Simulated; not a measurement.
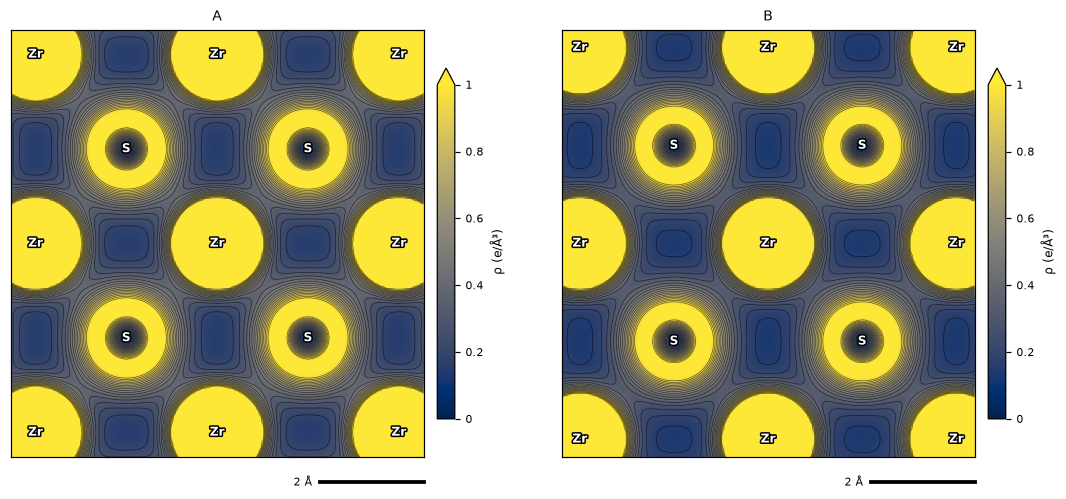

ZrS. The valence charge density (pseudo) of two cells that differ in size, on the (110) plane of each (indices in the axes of the calculation cell), at one length scale and on one colour scale: B has 18.2 Å³ an atom and A 16.3.

Method: DFT PBEsol, scalar-relativistic, plane waves, PAW.

In a PAW calculation such maps are meaningful between the atoms, not at the nuclei.

The larger cell:

```
CELL_PARAMETERS angstrom
-0.10532 2.57694 2.57694
2.57694 -0.10532 2.57694
2.57694 2.57694 -0.10532
ATOMIC_POSITIONS crystal
Zr 0.00000 0.00000 0.00000
S 0.50000 0.50000 0.50000
```

The smaller cell: a = 3.518 Å, b = 3.518 Å, c = 3.518 Å, α = 62.69°, β = 62.69°, γ = 62.69°.

### What does the compression do to the bonding and the properties?

From the larger cell to the smaller, the shortest Zr–S contact goes from 2.63 to 2.54 Å, and the density at its midpoint from 0.33 to 0.39 e/Å³; the pressure goes from −7 to 9 GPa.

PAW datasets: the set soft_1.

Of two timed runs behind this (PBEsol single point; inputs of 2 atoms), the shorter took 31 s of wall time and the longer 34 s, on one thread of Arm Neoverse N1. The hosts were shared, and the program was a development build.
